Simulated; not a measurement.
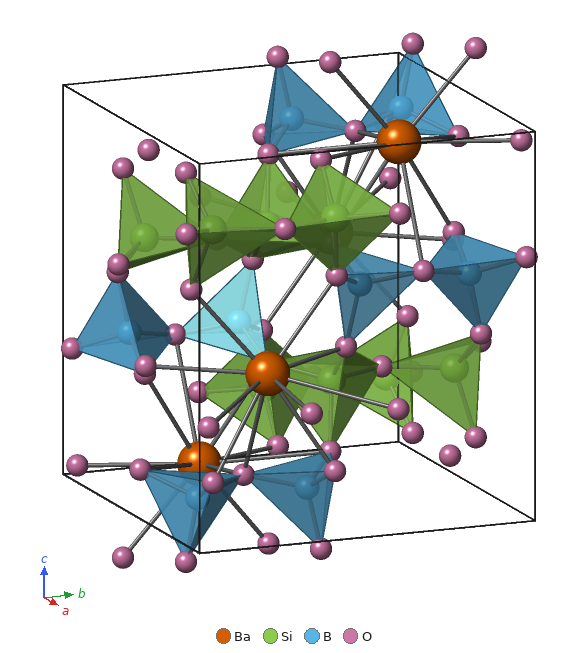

Polyhedral drawing of the structure, looking slightly off an axis. The edges of the conventional unit cell are marked. Some atoms of the next cells are drawn as well.

Edges and angles: a = 8.141 Å, b = 8.176 Å, c = 9.038 Å, α = 90.00°, β = 90.00°, γ = 90.00°.

Bonds shown: B–O up to 1.74 Å, Ba–O up to 3.50 Å, O–Si up to 2.05 Å (cut-off distances).

The composition is BaSi₂B₂O₈.

**What is Si bonded to?**

Four O in a tetrahedral arrangement at about 1.6 Å.

**What is the coordination of Ba?**

Ten O at about 2.6 to 3.2 Å.

**How far does the bonding extend?**

The bonds build a three-dimensional framework.

**What polyhedra appear, and what do they share?**

The polyhedra are BO4 tetrahedra and SiO4 tetrahedra; they share corners.

The cell started as a structure as deposited in the Crystallography Open Database. The atoms were relaxed in a fixed cell with DFT, PBE, plane-wave PAW, scalar-relativistic.

Cost: the run behind this (52 atoms in its input) took 9.2 min on one thread of Arm Neoverse V1. The command was `dft run input.yaml --threads 1 --pin off --max-ram 3072MiB --backend cpu --events-out ev --progress --plain --runs-dir out`. The host was shared, so the time is rough. The program was a development build.
